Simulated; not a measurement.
# Mg₈FeO₈ (cell with a defect): what the fields show

The calculation's input:

```
crystal:
  lattice:
    - [0.0, 4.276, 4.276]
    - [4.276, 0.0, 4.276]
    - [4.276, 4.276, 0.0]
  atoms:
    - { symbol: Mg, position: [0.0, 0.0, 0.0] }
    - { symbol: O, position: [0.25, 0.25, 0.25] }
    - { symbol: Mg, position: [0.0, 0.0, 0.5] }
    - { symbol: O, position: [0.25, 0.25, 0.75] }
    - { symbol: Mg, position: [0.0, 0.5, 0.0] }
    - { symbol: O, position: [0.25, 0.75, 0.25] }
    - { symbol: Mg, position: [0.0, 0.5, 0.5] }
    - { symbol: O, position: [0.25, 0.75, 0.75] }
    - { symbol: Mg, position: [0.5, 0.0, 0.0] }
    - { symbol: O, position: [0.75, 0.25, 0.25] }
    - { symbol: Mg, position: [0.5, 0.0, 0.5] }
    - { symbol: O, position: [0.75, 0.25, 0.75] }
    - { symbol: Mg, position: [0.5, 0.5, 0.0] }
    - { symbol: O, position: [0.75, 0.75, 0.25] }
    - { symbol: Mg, position: [0.5, 0.5, 0.5] }
    - { symbol: O, position: [0.75, 0.75, 0.75] }
    - { symbol: Fe, position: [0.3791855, 0.373923, 0.3739628], spin: 2.5 }
magnetization:
  spin_polarized: true
basis:
  ecutwfc: 420.0
kpoints:
  mp_grid: { grid: [3, 3, 3] }
hamiltonian:
  xc: pbe
  dispersion: d3bj
  pseudopotentials: { kind: paw, paw: { folder: soft_1 } }
scf:
  occupations: { method: gaussian, width: 0.05 }
  lower_state_search: "off"
relax:
  f_tol: 0.03
  max_steps: 60
  adjacent_minimum: "off"
output:
  write_density: true
  write_potential: true
  elf: true
  volumetric_format: npy
```

Launched as:

```sh
dft run input.yaml --threads 4 --pin off --max-ram 10240MiB --backend cpu --events-out ev --progress --plain --runs-dir out
```

The fields are those of the run's last geometry, not of the input's.

The SCF solution may not be the lowest one; PAW files of the earlier set (soft_1); spin-polarised.

All numbers below come from DFT PBE-D3(BJ), scalar-relativistic, plane waves, PAW.

In a PAW calculation such maps are meaningful between the atoms, not at the nuclei.

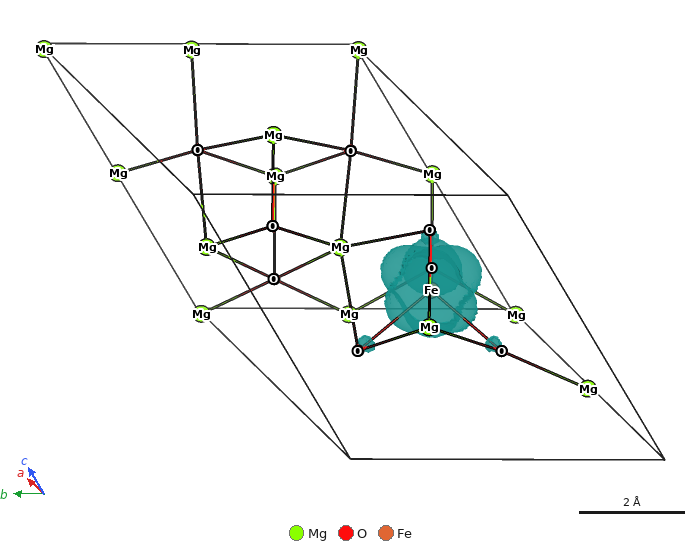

Figure 1. Isosurfaces of the spin density (up minus down) at +0.08 (teal) and −0.08 e/Å³ (pink), seen at an oblique angle. Sticks mark near contacts.

> Where is the spin, and how is it ordered?

The largest spin moments sit on Fe: +1.5 μB in one cell of 17 atoms, with smaller moments on other sites: O (up to +0.09 μB): a single local moment. The cell of the calculation (17 atoms) carries 2.0 μB of net spin moment. Only one sign reaches the isovalue.

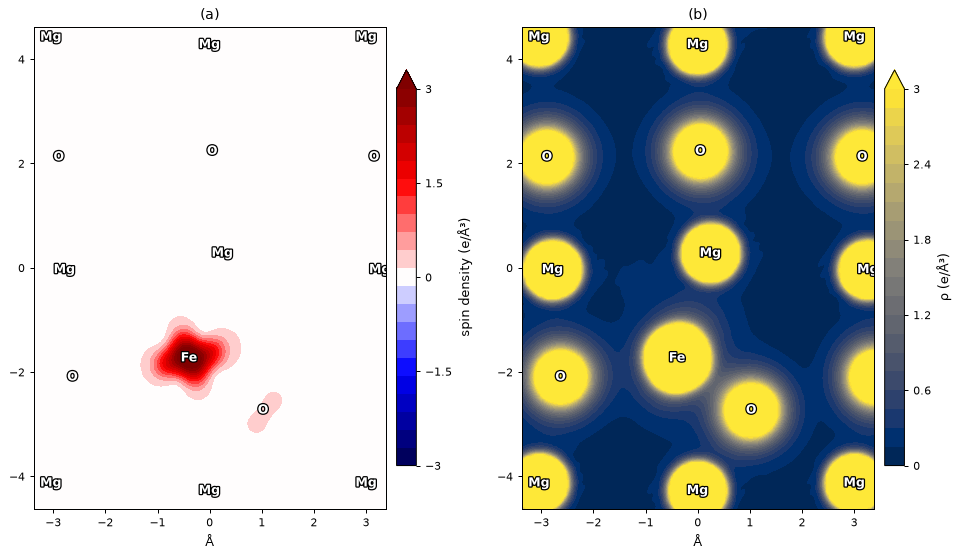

Figure 2. (a) spin density (up minus down); (b) valence pseudo-density on the (011̄) plane of the calculation cell.

> Read the bonding off the picture.

- Atoms in the plane: Mg, O and Fe.
- Fe–O (1.73 Å): ρ at the midpoint is about 1.1 e/Å³.
- Mg–O (1.85 Å): ρ is about 0.57 e/Å³ halfway.
- Mg–O (1.97 Å): ρ at the midpoint is about 0.46 e/Å³.
- Mg–O (2.04 Å): ρ at the midpoint is about 0.37 e/Å³.
- Between the atoms the lowest density in this plane is 0.06 e/Å³.

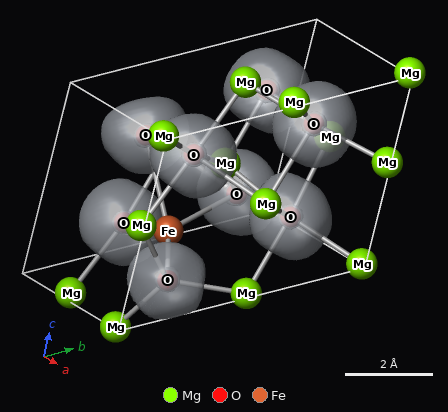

Figure 3. Isosurface of the electron localisation function at 0.6 (grey), seen slightly off an axis. Core shells and regions of very low density are left out. Sticks mark near contacts.

> Describe the localisation domains.

At this value the surface marks out eight regions wrapped around O (the valence shell of each), counted in one cell of 17 atoms. Any copies at cell faces, edges or corners count once.


Fe–O (1.73 Å): the ELF peaks at about 0.80 in the valence shell of O, 0.6 Å from its nucleus, and is about 0.25 at the midpoint (no shared electron pair shows on this line). Mg–O (1.85 Å): the ELF peaks at about 0.85 in the valence shell of O, 0.6 Å from its nucleus, and is about 0.35 at the midpoint (an ionic contact with no shared pair).

Time and hardware: the PBE-D3(BJ) relaxation behind this (17 atoms in its input) needed 2.2 min on 4 threads of Arm Neoverse V2, with a peak memory of 0.89 GiB. The host was shared, so the time is rough. The program was a development build.
